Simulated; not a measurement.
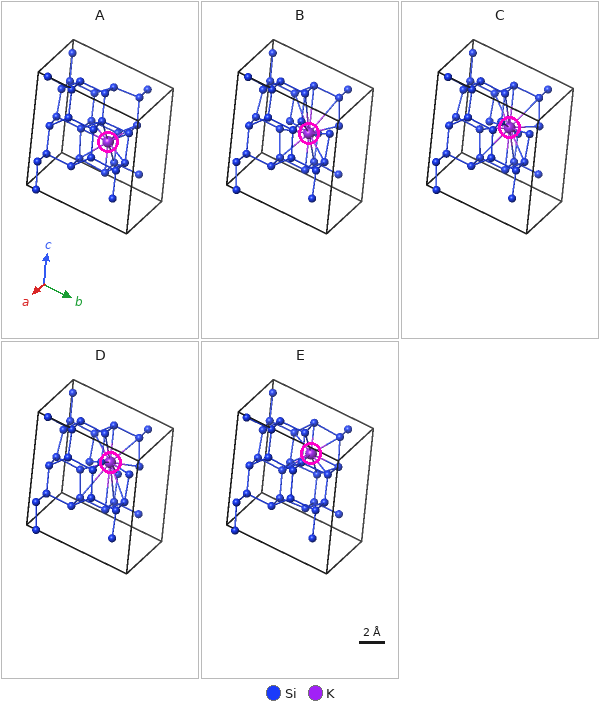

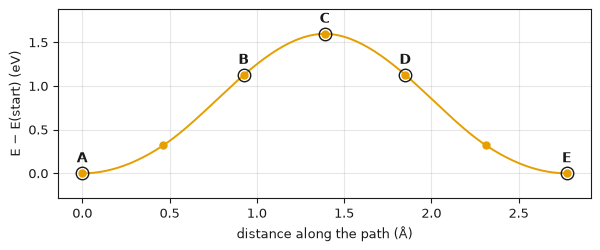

NEB run on a defect cell of composition KSi32 (cell charge +1) (33 atoms in the cell). Images are numbered from 0 (start) to 6 (end). Frames A to E are images 0, 2, 3, 4, 6. The picture is a ball-and-stick view of the simulation cell (origin moved), seen slightly off an axis. The moving atom is ringed, with any periodic copies. Bonds to atoms that aren't drawn are left out.

The calculation used DFT PBEsol, scalar-relativistic, plane waves, PAW. Settings: plane-wave cutoff 420 eV; k-point mesh 2 × 2 × 2; Gaussian smearing 0.02 eV; 5 movable images; climbing image.

What happens along the path, and what is the barrier?

The two ends have the same energy, and the highest point, image 3, lies 1.60 eV above the start. The K atom travels furthest, 2.35 Å from end to end, along +c, on a straight line. At the highest image its nearest neighbour (Si) is 2.54 Å away, against 2.57 Å at the start, and the surrounding atoms stand up to 0.15 Å off the mean of their end positions. The band converged in 4 iterations, with a climbing image at the top.

Limits of the set-up: the cell is charged, on a uniform background, and energies carry no finite-size correction.

Cost: 45 s on 8 threads of AMD EPYC 9R45 96-Core Processor (Zen 5), on a shared host, peak memory 4 GiB.
